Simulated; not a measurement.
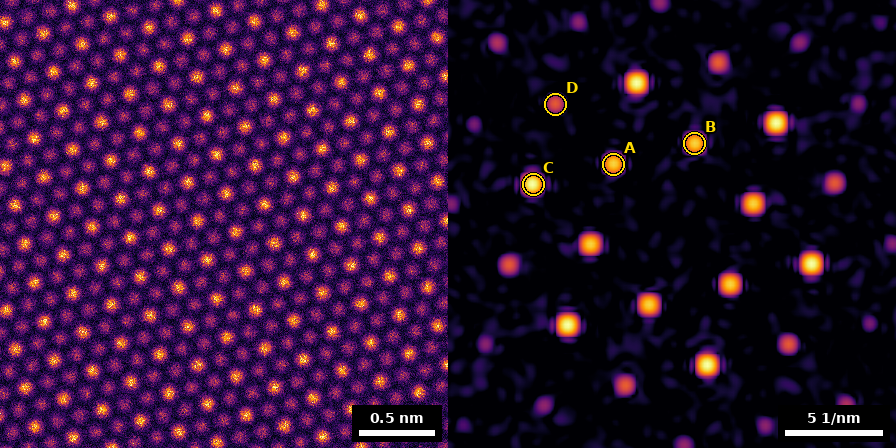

Dark-field STEM-like image of a crystal. Simulated incoherent Z contrast: every atom adds Z^1.7 spread by a probe of 0.80 Å full width; channelling and multiple scattering are left out. The probe carries 15 % of its weight in a tail 2.5 times as wide. Shot noise was added.

The right panel is the modulus of the image's Fourier transform on a logarithmic scale.

Question: Which lattice spacings do the marked spots stand for, and what angle do A and B enclose?

Answer: A: 2.3 Å, B: 2.3 Å, C: 1.3 Å, D: 1.2 Å; A and B enclose about 60°.

The crystal is Rh (P6_3/mmc, No. 194) along [001]; the spots are (010), (100), (-1 2 0) and (020). Structure used: the geometry relaxed with the program, DFT PBEsol, scalar-relativistic, plane waves, PAW.

Timing: the PBEsol cell relaxation behind this (4 atoms in its input) needed 92 s of wall time on one thread (processor not recorded). The program was a development build.
